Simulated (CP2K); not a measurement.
## A series of single points on YSb

System: YSb (Fm-3m, 2 atoms in the cell).
Method: Kohn-Sham DFT of a periodic cell, PBEsol, GTH-PBE with UZH-TZVP basis, no spin polarisation (CP2K 2026.2).

The 6 runs differ only in the geometry, by an even scaling of the cell at fixed fractional positions. The structure derives from an entry of the Crystallography Open Database.

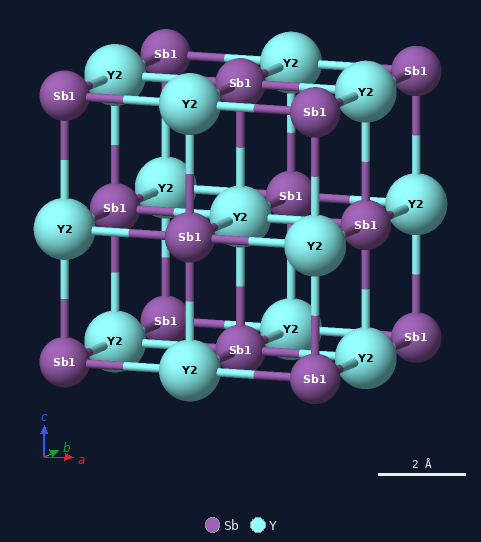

Figure 1. The structure of run 4 (ball-and-stick view of the cell 4 times as large as that of the calculation, set on its symmetry axes, seen slightly off an axis; atoms are numbered from 1 in the order of the input). An atom can appear more than once, as a periodic image.

**Input of run 4**
```
&GLOBAL
  PROJECT ysb_eos
  RUN_TYPE ENERGY_FORCE
  PRINT_LEVEL LOW
&END GLOBAL
&FORCE_EVAL
  METHOD QS
  STRESS_TENSOR ANALYTICAL
  &DFT
    BASIS_SET_FILE_NAME BASIS_MOLOPT_UZH
    POTENTIAL_FILE_NAME POTENTIAL_UZH
    WFN_RESTART_FILE_NAME previous-RESTART.kp
    &MGRID
      CUTOFF 450
      REL_CUTOFF 60
      NGRIDS 4
    &END MGRID
    &QS
      METHOD GPW
      EPS_DEFAULT 1.0E-10
    &END QS
    &KPOINTS
      SCHEME MONKHORST-PACK 8 8 8
      GAMMA_CENTERED T
      SYMMETRY T
      SYMMETRY_BACKEND SPGLIB
    &END KPOINTS
    &SCF
      SCF_GUESS RESTART
      EPS_SCF 1.0E-6
      MAX_SCF 100
      ADDED_MOS 13
      CHOLESKY OFF
      EPS_EIGVAL 1.0E-7
      &DIAGONALIZATION ON
        ALGORITHM STANDARD
      &END DIAGONALIZATION
      &MIXING ON
        METHOD BROYDEN_MIXING
        ALPHA 0.4
        BETA 1.5
        NBUFFER 8
      &END MIXING
      &SMEAR ON
        METHOD FERMI_DIRAC
        ELECTRONIC_TEMPERATURE [K] 580.226
      &END SMEAR
    &END SCF
    &XC
      &XC_FUNCTIONAL
        &GGA_X_PBE_SOL
        &END GGA_X_PBE_SOL
        &GGA_C_PBE_SOL
        &END GGA_C_PBE_SOL
      &END XC_FUNCTIONAL
    &END XC
    &PRINT
      &KPOINTS ON
      &END KPOINTS
      &MULLIKEN ON
      &END MULLIKEN
      &MO ON
        ENERGIES T
        OCCUPATION_NUMBERS T
        &EACH
          QS_SCF 0
        &END EACH
        ADD_LAST NUMERIC
      &END MO
    &END PRINT
  &END DFT
  &SUBSYS
    &CELL
      A 4.4059785155 0.0000000000 0.0000000000
      B 2.2029892578 3.8156893230 0.0000000000
      C 2.2029892578 1.2718964410 3.5974663936
      PERIODIC XYZ
    &END CELL
    &COORD
      SCALED
      Sb  0.0000000000 0.0000000000 0.0000000000
      Y   0.5000000000 0.5000000000 0.5000000000
    &END COORD
    &KIND Sb
      BASIS_SET TZVP-MOLOPT-PBE-GTH-q5
      POTENTIAL GTH-PBE-q5
    &END KIND
    &KIND Y
      BASIS_SET TZVP-MOLOPT-PBE-GTH-q11
      POTENTIAL GTH-PBE-q11
    &END KIND
    &PRINT
      &ATOMIC_COORDINATES ON
      &END ATOMIC_COORDINATES
      &CELL ON
      &END CELL
      &SYMMETRY ON
      &END SYMMETRY
    &END PRINT
  &END SUBSYS
  &PRINT
    &FORCES ON
    &END FORCES
    &STRESS_TENSOR ON
    &END STRESS_TENSOR
  &END PRINT
&END FORCE_EVAL
```

Command:
```bash
OMP_NUM_THREADS=1 cp2k.psmp -i ysb_eos.inp -o ysb_eos.out
```

Lattice vectors (Å) and fractional positions of run 4:
```
   4.405979    0.000000    0.000000
   2.202989    3.815689    0.000000
   2.202989    1.271896    3.597466
Sb  0.000000  0.000000  0.000000
Y   0.500000  0.500000  0.500000
```

Run 5 differs from it as follows:
```diff
-      A 4.4059785155 0.0000000000 0.0000000000
-      B 2.2029892578 3.8156893230 0.0000000000
-      C 2.2029892578 1.2718964410 3.5974663936
+      A 4.4345895673 0.0000000000 0.0000000000
+      B 2.2172947837 3.8404672207 0.0000000000
+      C 2.2172947837 1.2801557402 3.6208272195
```

**Results, with one run withheld**

| run | volume per atom (Å³) | free energy per atom, from the lowest run given (meV) | pressure (GPa) |
| --- | --- | --- | --- |
| 1 | 27.868 | 12.77 | 3.25 |
| 2 | 28.461 | 3.66 | 1.70 |
| 3 | 29.054 | 0.00 | 0.30 |
| 4 | 30.240 | 7.04 | −2.12 |
| 5 | 30.833 | ? | ? |
| 6 | 31.426 | 30.28 | −4.09 |

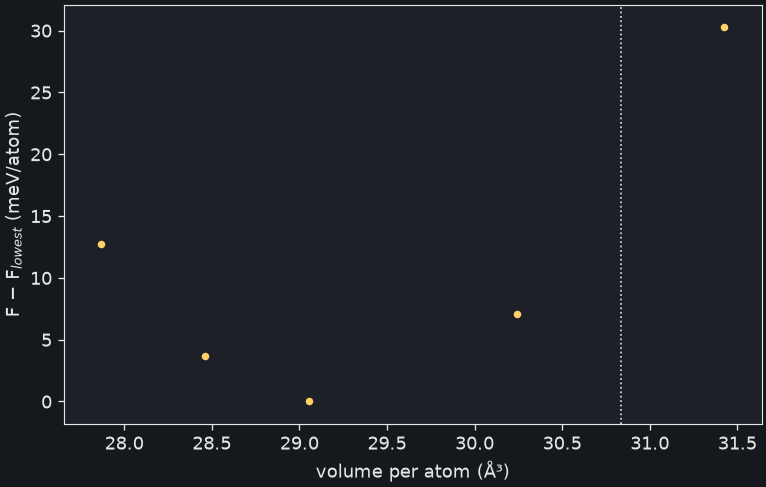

Figure 2. Free energy per atom of the runs given; the dotted line marks run 5.

Estimate the energy of run 5 from the others.

A cubic polynomial in V^(−2/3) (the Birch–Murnaghan form), fitted to the 5 runs given, misses them by under 0.01 meV per atom. With x = V^(−2/3) − 0.10506 Å⁻², it reads F = 0.094693 − 1008.4 x + 1.1816e+06 x² − 3.1168e+05 x³ (meV per atom). At run 5 it gives 16.83 meV per atom, and the run itself gives 16.84. The slope of the fit gives a pressure −dF/dV of −3.16 GPa there, and the run prints −3.16 GPa. The fit has its minimum at 29.188 Å³ per atom, where V d²F/dV² gives 64.1 GPa: the bulk modulus at this level, since symmetry fixes the shape and the positions.

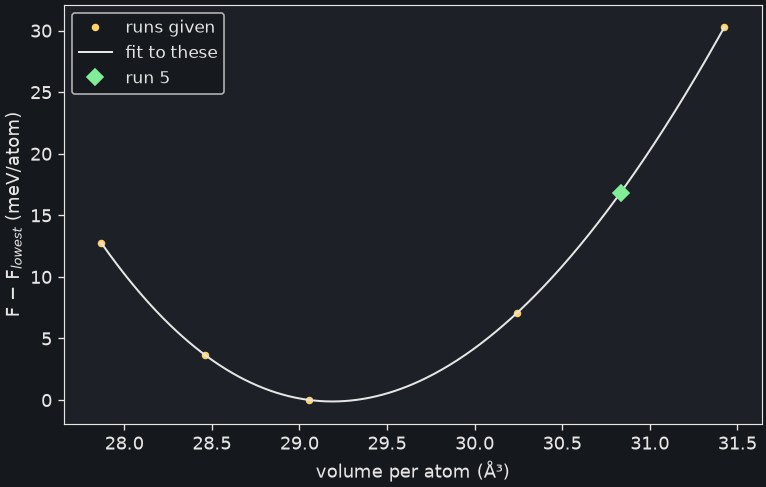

Figure 3. The fit and the withheld run.

**Some lines of the output (run 5)**
```
[...]
 CELL| Volume [angstrom^3]:                                            61.665931
 CELL_REF| Volume [angstrom^3]:                                        61.665931
                        Smear method:                                FERMI_DIRAC
  Step     Update method      Time    Convergence         Total energy    Change
  Fermi energy:                                                 0.23218910367756
  Total energy:                                               -43.72482173260585
  Total energy (extrapolated to T->0):                        -43.72477378347943
 MO| E(Fermi):            0.232189 a.u.          6.318187 eV
```

Timing: 6 timed runs behind this (PBEsol single point; inputs of 2 atoms) took 52 to 86 s of wall time each (median 77 s), on one thread of Intel Xeon Platinum 8581C (Emerald Rapids). The hosts were shared, so the times are rough.
